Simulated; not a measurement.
# AlFe$_{2}$B$_{2}$: a failed or faulty run and its cure

System: AlFe$_{2}$B$_{2}$ (Cmmm, 5 atoms in the cell).
Method of run 1: DFT PBE, scalar-relativistic, plane waves, PAW.

The structure derives from an entry of the Crystallography Open Database. Text and figures count atoms from 1; the logs count them from 0 in places.

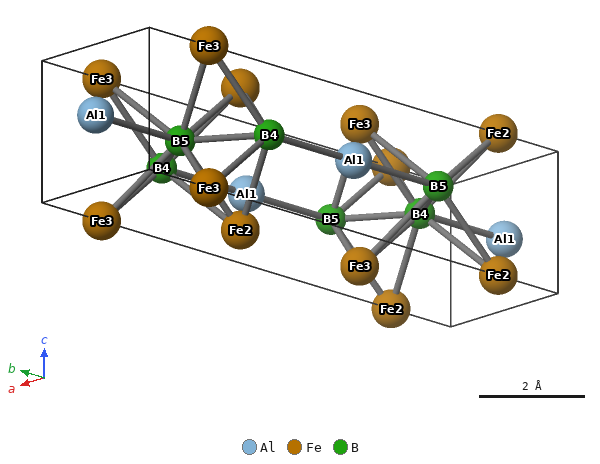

The input geometry (ball-and-stick view of the cell 2 times as large as that of the calculation, set on its symmetry axes, seen at an oblique angle; atoms are numbered from 1 in the order of the input).

Input file, run 1:
```yaml
crystal:
  lattice:
    - [1.46085, -5.49955, 0.0]
    - [1.46085, 5.49955, 0.0]
    - [0.0, 0.0, 2.8563]
  atoms:
    - { symbol: Al, position: [0.5, 0.5, 0.5] }
    - { symbol: Fe, position: [0.85404, 0.14596, 0.0], spin: 5.0 }
    - { symbol: Fe, position: [0.14596, 0.85404, 0.0], spin: -5.0 }
    - { symbol: B, position: [0.2932, 0.7068, 0.5] }
    - { symbol: B, position: [0.7068, 0.2932, 0.5] }
basis:
  ecutwfc: "14 Ha"
kpoints:
  mp_grid: { kspacing: 0.98 }
hamiltonian:
  xc: pbe
scf:
  occupations: { method: gaussian, width: 0.1 }
  lower_state_search: "off"
  n_extra_bands: 0
  max_iter: 86
output:
  forces: true
  stress: true
  eigenvalues: true
  populations: true
magnetization:
  spin_polarized: true
```

Command:
```bash
dft run input.yaml --threads 1 --pin off --max-ram 1331MiB --backend cpu --events-out ev --progress --plain --runs-dir out
```

Hardware: 1 CPU thread, shared host.

Output (run 1):
```
Error: inconsistent input (scf.n_extra_bands, scf.occupations.method): n_bands = 21 leaves no empty band above the 21 bands per channel that the deck's 41 electrons occupy, and the occupations search for the Fermi level (a smearing at a finite width, or tetrahedra): a level found among occupied bands alone can fill a metal as an insulator; raise scf.n_extra_bands until at least 22 bands are solved (omitted, it auto-derives to 31) (see scf.n_extra_bands in the input reference)
```

> What went wrong, and how is the input to be mended?

The program refused the input: “inconsistent input (scf.n_extra_bands, scf.occupations.method): n_bands = 21 leaves no empty band above the 21 bands per channel that the deck's 41 electrons occupy, and the occupations search for the Fermi level (a smearing at a finite width, or tetrahedra): a level found among occupied bands alone can fill a metal as an insulator …”

A run of the same system that converges differs from this input as follows (lines with − go, lines with + come):
```diff
-  n_extra_bands: 0
```

Output, shortened to warnings, some set-up lines, iterations and results (run 2):
```
Warning: basis.ecutwfc = 380.959407443832 eV is below the records' recommended 420 eV, and the density's cutoff is lower with it unless basis.ecutrho_ratio is high enough to keep the records' density cutoff: compare with a run at a higher cutoff
Basis set: ecut = 380.959407443832 eV, 781 PW (Γ), exchange–correlation on 80×80×40 points (8 copies of the dense FFT grid, shifted against one another)
Symmetry: 4 space group operations
k-points: 8 of 27 (time reversal used)
Initial density: superposition of atomic densities (chi_scale 0.1, normalization cell)
[...]
SCF iter   1: F=—  HF=-9809.980655 eV  |F-HF|=—  |Δ(HF+E_count)|=         —  Δρ=1.68e-1 (↑1.68e-1 ↓1.68e-1)  dr2=7.53e0  dr2_m=1.08e1  M=-0.000 μB ∫|m|=5.718 μB  β_m=0.30  …
SCF iter   2: F=—  HF=-9809.963356 eV  |F-HF|=—  |Δ(HF+E_count)|=   1.73e-2  Δρ=1.47e-1 (↑1.47e-1 ↓1.47e-1)  dr2=1.93e0  dr2_m=8.66e0  M=-0.000 μB ∫|m|=4.930 μB  β_m=0.30  …
SCF iter   3: F=—  HF=-9810.492547 eV  |F-HF|=—  |Δ(HF+E_count)|=   5.29e-1  Δρ=1.10e-1 (↑1.10e-1 ↓1.10e-1)  dr2=2.48e-1  dr2_m=4.97e0  M=0.000 μB ∫|m|=4.828 μB  β_m=0.30  …
SCF iter   4: F=—  HF=-9810.944896 eV  |F-HF|=—  |Δ(HF+E_count)|=   4.52e-1  Δρ=9.30e-2 (↑9.29e-2 ↓9.30e-2)  dr2=8.98e-2  dr2_m=3.61e0  M=-0.001 μB ∫|m|=4.451 μB  β_m=0.30  …
SCF iter   5: F=—  HF=-9811.245321 eV  |F-HF|=—  |Δ(HF+E_count)|=   3.00e-1  Δρ=7.77e-2 (↑7.77e-2 ↓7.61e-2)  dr2=1.68e-2  dr2_m=2.48e0  M=0.012 μB ∫|m|=4.200 μB  β_m=0.30  …
[... 22 lines ...]
SCF iter  28: F=—  HF=-9812.080944 eV  |F-HF|=—  |Δ(HF+E_count)|=   8.91e-8  Δρ=1.56e-5 (↑8.37e-6 ↓1.56e-5)  dr2=1.67e-7  dr2_m=2.40e-8  M=-0.000 μB ∫|m|=1.723 μB  β_m=0.57  …
SCF iter  29: F=—  HF=-9812.080944 eV  |F-HF|=—  |Δ(HF+E_count)|=   2.27e-8  Δρ=1.47e-5 (↑1.47e-5 ↓1.05e-5)  dr2=3.33e-7  dr2_m=4.90e-9  M=-0.000 μB ∫|m|=1.723 μB  β_m=0.47  …
SCF iter  30: F=-9812.080944 eV  HF=-9812.080944 eV  |F-HF|=1.05e-8  |Δ(HF+E_count)|=   1.17e-8  Δρ=5.14e-6 (↑5.14e-6 ↓2.52e-6)  dr2=1.30e-8  dr2_m=3.89e-9  M=-0.000 μB …
SCF iter  31: F=-9812.080944 eV  HF=-9812.080944 eV  |F-HF|=3.11e-8  |Δ(HF+E_count)|=   4.44e-9  Δρ=4.43e-6 (↑3.95e-6 ↓4.43e-6)  dr2=3.23e-8  dr2_m=1.08e-9  M=-0.000 μB …
SCF 1 converged in 31 iterations: F = -9812.080944 eV  dr2 = 3.23e-8
SCF converged after 31 iterations
an eigenvalue changed by more than its tolerance at an iteration that met the thresholds in force, so the SCF went on 1 time: the last check found none over its tolerance
Magnetization: -0.0000 μB (20.5000 up, 20.5000 down)
Absolute magnetization: 1.7234 μB (∫|ρ↑−ρ↓|, with the PAW one-centre terms)
Spin contamination: 0.6567 ħ² per cell (⟨S²⟩ above its minimum at these occupations)
Per-site moments (μB) at R_I (Å): [(9.176850300303447e-7, 0.9382782254999998), (0.7824735271331368, 0.8867794517744758), (-0.7825035101122588, 0.8867794517744758), (0.005010732148473633, 0.7188864484250491), (-0.005010603441532245, 0.7188864484250491)]
Free energy (F): -9812.080944 eV
Harris-Foulkes:  -9812.080944 eV  (|F-HF|=3.11e-8)
Internal energy: -9812.069981 eV  (E = F + TS)
E sigma→0 (E₀):  -9812.075463 eV
Entropy (-TS):   -0.010963 eV (-2.193 meV/atom)
Fermi energy:    15.691351 eV
--- Per-component energies (eV) ---
  E_band       = -442.507291
  E_kinetic    = 837.089791
  E_local      = -5597.657115  (includes V_loc(G=0)·N_el)
  E_nonlocal   = 463.661522
  E_hartree    = 2436.859123
  E_xc         = -344.915578
  E_vxc        = -415.865437  (∫ρ·V_xc dr)
  E_paw        = -3354.993084  (= ΣΔE_a)
  E_vpaw       = -603.448372  (= ΣTr[D̂ρ^β])
  E_aug_tail   = 0.003196  (compensation charges beyond the density's cutoff)
  E_ewald      = -4252.117838
  E_smearing   = -0.010963  (= −TS)
  E_closure    = 0.000000  (closes the sum)
  Σ components = -9812.080944   (vs F -9812.080944, Δ=0.00e0)
--- Forces (eV/Å), atoms counted from 1 ---
  atom   1  Al     0.00000000    -0.00006118    -0.00000000
  atom   2  Fe     0.00000000    -0.00964125     0.00000000
  atom   3  Fe     0.00000000     0.00970166    -0.00000000
  atom   4  B      0.00000000    -0.05728644     0.00000000
  atom   5  B      0.00000000     0.05732717    -0.00000000
  max |Σ_I F_I| component: 4.00e-5 eV/Å
--- Stress (GPa, compression-positive) ---
       -1.283249       0.000000      -0.000000
        0.000000      -1.720900      -0.000000
       -0.000000      -0.000000      -7.285571
  P = ⅓ Tr σ = -3.4299 GPa (-34.299 kbar)
--- Löwdin populations: 5 sites ---
  site symbol       q [e]    m [muB]
     0     Al      2.9120     0.0000
     1     Fe     15.4618     0.8095
     2     Fe     15.4618    -0.8095
     3      B      3.4578     0.0114
     4      B      3.4578    -0.0114
  spilling = 0.006069 (of n_electrons = 41.000000)
```

The two runs side by side:

| quantity | run 1 | run 2 |
| --- | --- | --- |
| outcome | refused | converged |
| free energy per atom (eV) | – | −1962.4162 |
| gap on the mesh (eV) | – | 0.00 |
| net moment of the cell (μB) | – | 0.00 |
| absolute moment of the cell (μB) | – | 1.72 |
| pressure (GPa) | – | −3.43 |
| volume per atom (Å³) | – | 9.18 |
| largest force (eV/Å) | – | 0.057 |
| SCF iterations | – | 31 |
| irreducible k-points | – | 8 |
| plane waves at Γ | – | 781 |

Notes on run 2: The program warns: the cutoff is below the recommended one.
